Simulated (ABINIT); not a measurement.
# Single-point calculation of GaSb

GaSb (2 atoms in the cell), computed with Kohn-Sham DFT of a periodic cell, PBE, PseudoDojo NC SR PBE v0.4.1 standard, no spin polarisation (ABINIT 10.8.3).

The structure derives from a Materials Project entry.

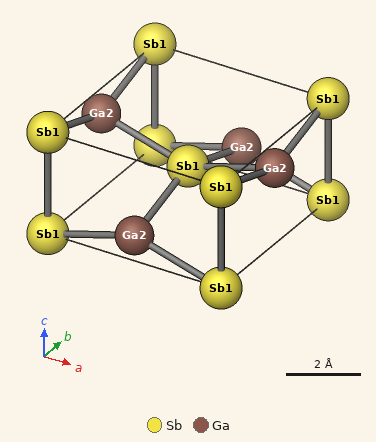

*The structure as given in the input (ball-and-stick view of the cell 2 times as large as that of the calculation, set on its symmetry axes, seen at an oblique angle; atoms are numbered from 1 in the order of the input). An atom can appear more than once, as a periodic image.*

Key numbers

```tsv
quantity	value
outcome	converged
space group (tolerance 0.01 Å)	I-4m2 (119)
electrons treated	28
free energy	−4555.8842 eV
Fermi energy	6.362 eV
gap on the k-point mesh	none (metallic)
pressure	0.13 GPa
largest force (length of the vector)	under 0.001 eV/Å
hardware	1 thread of Arm Neoverse V1, 24 GiB of memory available, shared host
wall time	7.2 min
peak memory	0.19 GiB
```

Input
```
# Pseudopotentials
pp_dirpath "./"
pseudos "Sb.upf, Ga.upf"

# Structure
acell 3*1.0
rprim
    -5.2032361622     5.2032361622     3.0060005745
     5.2032361622    -5.2032361622     3.0060005745
     5.2032361622     5.2032361622    -3.0060005745
ntypat 2
znucl 51 31
natom 2
typat 1 2
xred
     0.0000000000     0.0000000000     0.0000000000
     0.7500000000     0.2500000000     0.5000000000

# Plane-wave basis
ecut 40.0

# k points
kptopt 1
ngkpt 10 10 10
nshiftk 1
shiftk 0.0 0.0 0.0

# Exchange and correlation
ixc 11

# Bands and occupations
nband 18
occopt 3
tsmear 0.00183747

# SCF cycle
nstep 100
tolvrs 1.0e-10

# Output
iomode 3
prtwf 0
prtden 0
prteig 0
prtebands 0
```

Command:
```bash
abinit run.abi > log 2>&1
```

What the program printed
```
.Version 10.8.3 of ABINIT
 Symmetries : space group I-4 m 2 (#119); Bravais tI (body-center tetrag.)
================================================================================
 Values of the parameters that define the memory need of the present run
     intxc =       0    ionmov =       0      iscf =       7    lmnmax =       6
     lnmax =       6     mgfft =      48  mpssoang =       3    mqgrid =    3001
     natom =       2  nloc_mem =       1    nspden =       1   nspinor =       1
    nsppol =       1      nsym =       8    n1xccc =    2501    ntypat =       2
    occopt =       3   xclevel =       2
       mpw =        3958          nfft =      110592          nkpt =         102
================================================================================
================================================================================

--------------------------------------------------------------------------------
------------- Echo of variables that govern the present computation ------------
--------------------------------------------------------------------------------
 -outvars: echo values of preprocessed input variables --------
            acell      1.0000000000E+00  1.0000000000E+00  1.0000000000E+00 Bohr
              amu      1.21753000E+02  6.97230000E+01
             ecut      4.00000000E+01 Hartree
                       outvar_i_n : Printing only first  50 k-points.
              ixc          11
                       outvar_i_n : Printing only first  50 k-points.
         kptrlatt       10    0    0      0   10    0      0    0   10
          kptrlen      6.01200115E+01
            natom           2
            nband          18
            ngfft          48      48      48
             nkpt         102
            nstep         100
             nsym           8
           ntypat           2
                       prtocc : prtvol=0, do not print more k-points.
           occopt           3
           prtden           0
        prtebands           0
           prteig           0
            prtwf           0
            rprim     -5.2032361622E+00  5.2032361622E+00  3.0060005745E+00
                       5.2032361622E+00 -5.2032361622E+00  3.0060005745E+00
                       5.2032361622E+00  5.2032361622E+00 -3.0060005745E+00
          spgroup         119
           tolvrs      1.00000000E-10
           tsmear      1.83747000E-03 Hartree
            typat      1  2
                       outvars : Printing only first  50 k-points.
           xangst      0.0000000000E+00  0.0000000000E+00  0.0000000000E+00
                       8.2155598227E-17  2.7534339981E+00  7.9535349945E-01
            xcart      0.0000000000E+00  0.0000000000E+00  0.0000000000E+00
                       1.5525158036E-16  5.2032361622E+00  1.5030002872E+00
             xred      0.0000000000E+00  0.0000000000E+00  0.0000000000E+00
                       7.5000000000E-01  2.5000000000E-01  5.0000000000E-01
            znucl       51.00000   31.00000

================================================================================

 chkinp: Checking input parameters for consistency.

================================================================================
== DATASET  1 ==================================================================

--- !DatasetInfo
iteration_state: {dtset: 1, }
dimensions: {natom: 2, nkpt: 102, mband: 18, nsppol: 1, nspinor: 1, nspden: 1, mpw: 3958, }
cutoff_energies: {ecut:  40.0, pawecutdg:  -1.0, }
electrons: {nelect:   2.80000000E+01, charge:   0.00000000E+00, occopt:   3.00000000E+00, tsmear:   1.83747000E-03, }
meta: {optdriver: 0, ionmov: 0, optcell: 0, iscf: 7, paral_kgb: 0, }
...

 Exchange-correlation functional for the present dataset will be:
  GGA: Perdew-Burke-Ernzerhof functional - ixc=11
  J.P.Perdew, K.Burke, M.Ernzerhof, PRL 77, 3865 (1996)

 Real(R)+Recip(G) space primitive vectors, cartesian coordinates (Bohr,Bohr^-1):
 R(1)= -5.2032362  5.2032362  3.0060006  G(1)=  0.0000000  0.0960940  0.1663340
 R(2)=  5.2032362 -5.2032362  3.0060006  G(2)=  0.0960940  0.0000000  0.1663340
 R(3)=  5.2032362  5.2032362 -3.0060006  G(3)=  0.0960940  0.0960940  0.0000000
 Unit cell volume ucvol=  3.2553383E+02 bohr^3
 Angles (23,13,12)=  9.82222294E+01  9.82222294E+01  1.35559189E+02 degrees

 getcut: wavevector=  0.0000  0.0000  0.0000  ngfft=  48  48  48
         ecut(hartree)=     40.000   => boxcut(ratio)=   2.12163

--- Pseudopotential description ------------------------------------------------
- pspini: atom type   1  psp file is ./Sb.upf
12 -101130 2 -1 1434                          pspcod,pspxc,lmax,lloc,mmax
     nproj     2     2     2

- pspini: atom type   2  psp file is ./Ga.upf
12 -101130 2 -1 1902                          pspcod,pspxc,lmax,lloc,mmax
     nproj     2     2     2

   1.43779892E+03                                ecore*ucvol(ha*bohr**3)
--------------------------------------------------------------------------------

================================================================================

--- !BeginCycle
iteration_state: {dtset: 1, }
solver: {iscf: 7, nstep: 100, nline: 4, wfoptalg: 0, }
tolerances: {tolvrs: 1.00E-10, }
...

     iter   Etot(hartree)      deltaE(h)  residm     vres2
 ETOT  1  -165.16184158041    -1.652E+02 8.432E-01 2.745E+03
 ETOT  2  -167.01614007625    -1.854E+00 1.228E-01 4.211E+03
 ETOT  3  -167.34988061245    -3.337E-01 2.542E-01 7.798E+02
 ETOT  4  -167.40306890049    -5.319E-02 1.617E-02 2.342E+02
 ETOT  5  -167.42311705960    -2.005E-02 3.033E-03 2.649E+01
 ETOT  6  -167.42523339396    -2.116E-03 1.109E-03 4.254E+00
 ETOT  7  -167.42564775611    -4.144E-04 1.242E-03 9.752E-02
 ETOT  8  -167.42565780734    -1.005E-05 5.981E-04 5.359E-04
 ETOT  9  -167.42565794130    -1.340E-07 4.571E-04 6.846E-04
 ETOT 10  -167.42565802075    -7.945E-08 2.176E-04 9.383E-07
 ETOT 11  -167.42565802490    -4.153E-09 1.553E-04 2.647E-06
 ETOT 12  -167.42565802602    -1.118E-09 7.263E-05 6.717E-09
 ETOT 13  -167.42565802620    -1.871E-10 5.104E-05 6.366E-08
 ETOT 14  -167.42565802625    -4.823E-11 3.837E-05 3.583E-10
 ETOT 15  -167.42565802626    -8.924E-12 3.178E-05 7.524E-10
 ETOT 16  -167.42565802627    -6.963E-12 2.581E-05 3.745E-10
 ETOT 17  -167.42565802627     3.666E-12 2.112E-05 1.045E-11

 At SCF step   17       vres2   =  1.04E-11 < tolvrs=  1.00E-10 =>converged.

 Cartesian components of stress tensor (hartree/bohr^3)
  sigma(1 1)= -1.47451835E-05  sigma(3 2)=  0.00000000E+00
  sigma(2 2)= -1.47451835E-05  sigma(3 1)=  0.00000000E+00
  sigma(3 3)=  1.64414965E-05  sigma(2 1)=  0.00000000E+00

--- !ResultsGS
iteration_state: {dtset: 1, }
comment   : Summary of ground state results
lattice_vectors:
- [ -5.2032362,   5.2032362,   3.0060006, ]
- [  5.2032362,  -5.2032362,   3.0060006, ]
- [  5.2032362,   5.2032362,  -3.0060006, ]
lattice_lengths: [   7.94880,    7.94880,    7.94880, ]
lattice_angles: [ 98.222,  98.222, 135.559, ] # degrees, (23, 13, 12)
lattice_volume:   3.2553383E+02
convergence: {deltae:  3.666E-12, res2:  1.045E-11, residm:  2.112E-05, diffor: null, }
etotal    :  -1.67425658E+02
entropy   :   0.00000000E+00
fermie    :   2.33810258E-01
cartesian_stress_tensor: # hartree/bohr^3
- [ -1.47451835E-05,   0.00000000E+00,   0.00000000E+00, ]
- [  0.00000000E+00,  -1.47451835E-05,   0.00000000E+00, ]
- [  0.00000000E+00,   0.00000000E+00,   1.64414965E-05, ]
pressure_GPa:   1.2797E-01
xred      :
- [  0.0000E+00,   0.0000E+00,   0.0000E+00, Sb]
- [  7.5000E-01,   2.5000E-01,   5.0000E-01, Ga]
cartesian_forces: # hartree/bohr
- [ -1.42513088E-29,  -3.94185136E-30,  -6.29828946E-30, ]
- [  1.42513088E-29,   3.94185136E-30,   6.29828946E-30, ]
force_length_stats: {min:   1.60719147E-29, max:   1.60719147E-29, mean:   1.60719147E-29, }
...

 Integrated electronic density in atomic spheres:
 ------------------------------------------------
 Atom  Sphere_radius  Integrated_density
    1        2.00000         11.19289615
    2        2.00000         10.75684998
================================================================================

 ----iterations are completed or convergence reached----

 Mean square residual over all n,k,spin=   19.441E-09; max=  21.116E-06
 reduced coordinates (array xred) for    2 atoms
       0.000000000000      0.000000000000      0.000000000000
       0.750000000000      0.250000000000      0.500000000000
 rms dE/dt=  1.0363E-28; max dE/dt=  9.4663E-29; dE/dt below (all hartree)
    1       0.000000000000      0.000000000000     -0.000000000000
    2       0.000000000000     -0.000000000000     -0.000000000000

 cartesian coordinates (angstrom) at end:
    1      0.00000000000000     0.00000000000000     0.00000000000000
    2      0.00000000000000     2.75343399811466     0.79535349945379

 cartesian forces (hartree/bohr) at end:
    1     -0.00000000000000    -0.00000000000000    -0.00000000000000
    2      0.00000000000000     0.00000000000000     0.00000000000000
 frms,max,avg= 9.2791243E-30 1.4251309E-29   0.000E+00  0.000E+00  0.000E+00 h/b

 cartesian forces (eV/Angstrom) at end:
    1     -0.00000000000000    -0.00000000000000    -0.00000000000000
    2      0.00000000000000     0.00000000000000     0.00000000000000
 frms,max,avg= 4.7715176E-28 7.3283176E-28   0.000E+00  0.000E+00  0.000E+00 e/A
 length scales=  1.000000000000  1.000000000000  1.000000000000 bohr
              =  0.529177210544  0.529177210544  0.529177210544 angstroms
 Fermi (or HOMO) energy (hartree) =   0.23381   Average Vxc (hartree)=  -0.39060
 Eigenvalues (hartree) for nkpt= 102  k points:
 kpt#   1, nband= 18, wtk=  0.00100, kpt=  0.0000  0.0000  0.0000 (reduced coord)
  -0.83430   -0.83081   -0.83081   -0.83045   -0.83044   -0.31405   -0.31155   -0.31142
  -0.31014   -0.31014   -0.20461    0.12655    0.16615    0.16615    0.36135    0.41698
   0.49645    0.49646
      occupation numbers for kpt#   1
   2.00000    2.00000    2.00000    2.00000    2.00000    2.00000    2.00000    2.00000
   2.00000    2.00000    2.00000    2.00000    2.00000    2.00000    0.00000    0.00000
   0.00000    0.00000
 prteigrs : prtvol=0 or 1, do not print more k-points.

--- !EnergyTerms
iteration_state     : {dtset: 1, }
comment             : Components of total free energy in Hartree
kinetic             :  1.15910188118932E+02
hartree             :  4.17204395794863E+01
xc                  : -4.36657719123771E+01
Ewald energy        : -1.02828555358002E+02
psp_core            :  4.41674194101548E+00
local_psp           : -1.25340802254022E+02
non_local_psp       : -5.76377210461176E+01
internal            : -1.67425480931084E+02
'-kT*entropy'       : -1.77095180814712E-04
total_energy        : -1.67425658026265E+02
total_energy_eV     : -4.55588424804023E+03
band_energy         : -1.09769321353908E+01
...

 Cartesian components of stress tensor (hartree/bohr^3)
  sigma(1 1)= -1.47451835E-05  sigma(3 2)=  0.00000000E+00
  sigma(2 2)= -1.47451835E-05  sigma(3 1)=  0.00000000E+00
  sigma(3 3)=  1.64414965E-05  sigma(2 1)=  0.00000000E+00

-Cartesian components of stress tensor (GPa)         [Pressure=  1.2797E-01 GPa]
- sigma(1 1)= -4.33818276E-01  sigma(3 2)=  0.00000000E+00
- sigma(2 2)= -4.33818276E-01  sigma(3 1)=  0.00000000E+00
- sigma(3 3)=  4.83725528E-01  sigma(2 1)=  0.00000000E+00

== END DATASET(S) ==============================================================
================================================================================

 -outvars: echo values of variables after computation  --------
            acell      1.0000000000E+00  1.0000000000E+00  1.0000000000E+00 Bohr
           etotal     -1.6742565803E+02
            fcart     -1.4251308758E-29 -3.9418513587E-30 -6.2982894567E-30
                       1.4251308758E-29  3.9418513587E-30  6.2982894567E-30
            rprim     -5.2032361622E+00  5.2032361622E+00  3.0060005745E+00
                       5.2032361622E+00 -5.2032361622E+00  3.0060005745E+00
                       5.2032361622E+00  5.2032361622E+00 -3.0060005745E+00
           strten     -1.4745183513E-05 -1.4745183513E-05  1.6441496508E-05
                       0.0000000000E+00  0.0000000000E+00  0.0000000000E+00
           xangst      0.0000000000E+00  0.0000000000E+00  0.0000000000E+00
                       8.2155598227E-17  2.7534339981E+00  7.9535349945E-01
             xred      0.0000000000E+00  0.0000000000E+00  0.0000000000E+00
                       7.5000000000E-01  2.5000000000E-01  5.0000000000E-01
 Calculation completed.
```
